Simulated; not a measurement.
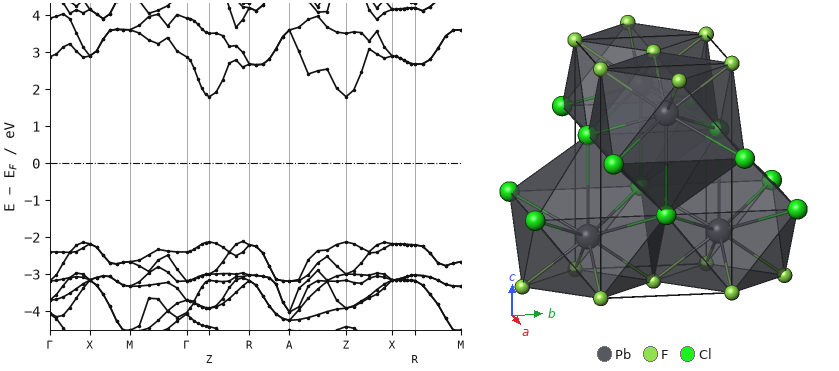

Band structure, beside the structure. Energies are counted from the Fermi level. The path runs straight from each named point to the next. The path has few k points, so lines between them are rough.

The material is PbClF, space group P4/nmm, 6 atoms in the cell, a database entry, rescaled.

Level of theory: DFT with r2SCAN, PAW plane waves, no spin polarisation, 6×6×4 k mesh, 500 eV cutoff, Fermi-Dirac smearing of 0.1 eV.

### Read off the fundamental gap and say whether it is direct.

The bands leave a gap. The gap along this path is 3.91 eV, from the valence-band top between Z and R to the conduction-band bottom at Z; the smallest direct gap, at Z, is only slightly larger at 3.93 eV.

### How much do the top valence band and the lowest conduction band disperse along the path?

The top valence band spans 1.1 eV and the lowest conduction band 1.8 eV.

### What are the direct gaps at A, R and X?

The direct gaps are 6.79 eV at A, 4.89 eV at R and 5.08 eV at X.

Spin-orbit coupling is left out, which matters for Pb.

The run behind this (6 atoms in its input) took 70 s of wall time on one thread (processor not recorded). The program was a development build.
